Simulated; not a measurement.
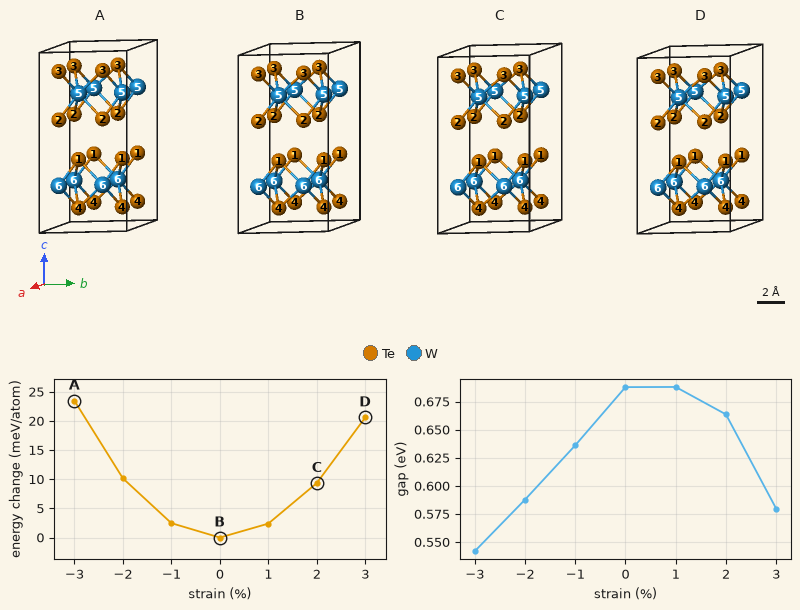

Members of a series of calculations on a crystal of Te2W (set up in P6_3/mmc), marked on the first curve. A ball-and-stick model of the cell of the calculation, repeated to show the pattern, seen slightly off an axis.

Method: DFT PBE+D3(BJ), scalar-relativistic, plane waves, PAW. (plane-wave cutoff 420 eV; k-point mesh 9 × 9 × 2; occupations gaussian; smearing width 0.02 eV; no spin polarisation)

Q: Describe the series.

A: Biaxial strain in the a–b plane, c and atoms relaxed. A (strain −3.0 %): energy change 23.5 meV/atom, volume 23.17 Å³ per atom, gap 0.54 eV. B (strain 0.0 %): energy change 0.0 meV/atom, volume 24.30 Å³ per atom, gap 0.69 eV. C (strain 2.0 %): energy change 9.3 meV/atom, volume 25.06 Å³ per atom, gap 0.66 eV. D (strain 3.0 %): energy change 20.6 meV/atom, volume 25.44 Å³ per atom, gap 0.58 eV. The rest compares A with D. The drawn cell changes as follows: a = b 6.790 → 7.210 Å (+6.2 %), c 13.928 → 13.563 Å (−2.6 %); the volume changes by +9.8 %. Some distances before and after: Te–W 2.709 → 2.742 Å.

Wall-clock times with 6 atoms in the input, where recorded: PBE+D3(BJ) single point, 5 s; PBE+D3(BJ) cell relaxation (6 runs), 26 to 38 s each. They ran on one thread of Intel Xeon 6975P-C (Granite Rapids). The times give a sense of scale, and aren't a controlled comparison. The hosts were shared with other jobs. The program was a development build.
